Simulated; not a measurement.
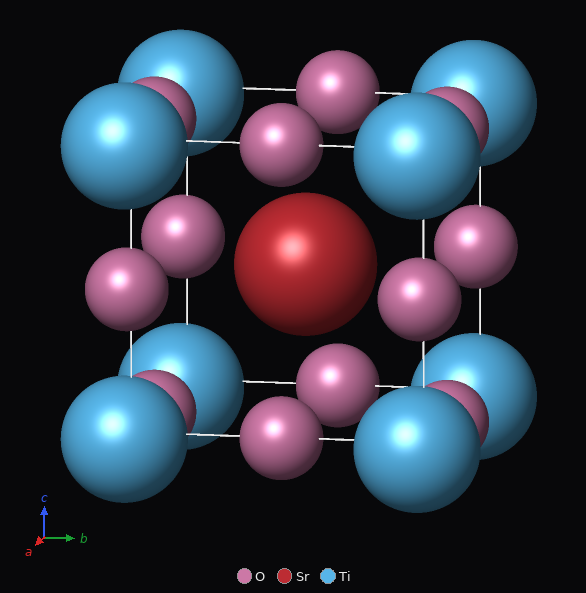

The structure above is drawn in spheres-only style and viewed slightly off an axis. Thin lines show the unit cell, with boundary atoms drawn in all their periodic places.

SrTiO3, a = 3.89 Å, b = 3.89 Å, c = 3.89 Å, α = 90.00°, β = 90.00°, γ = 90.00°.

The calculation used an electronic-structure code, DFT PBEsol, scalar-relativistic, plane waves, PAW, with a 420 eV plane-wave basis, k-grid 8×8×8, Gaussian smearing of 0.05 eV, no spin polarisation.

Question: What is the electronic character?

Answer: A semiconductor at this level, with a gap of 2.19 eV on the k-mesh (the true edges may lie between mesh points, so the gap can be somewhat smaller).

Question: How far is the cell from zero pressure?

Answer: The computed pressure is 4.9 GPa (compressed: it would expand). The stress isn't hydrostatic: its largest component is 8.1 GPa in size.

Provenance: a structure as deposited in the Crystallography Open Database. The cell was then strained or its atoms displaced on purpose. A calculation with the program used it as input.

At this level of theory the cell isn't at rest (compressed, at 5 GPa and force components up to 2.1 eV/Å), so its distances can differ from those at equilibrium, the more so the softer the solid.

The PBEsol single point behind this (5 atoms in its input) took 40 s of wall time on one thread of Arm Neoverse V1, with a peak memory of 0.6 GiB. Launch command: `dft run input.yaml --threads 1 --pin off --max-ram 2560MiB --backend cpu --events-out ev --progress --plain --runs-dir out`. The host was shared, so the time is rough. The program was a development build.
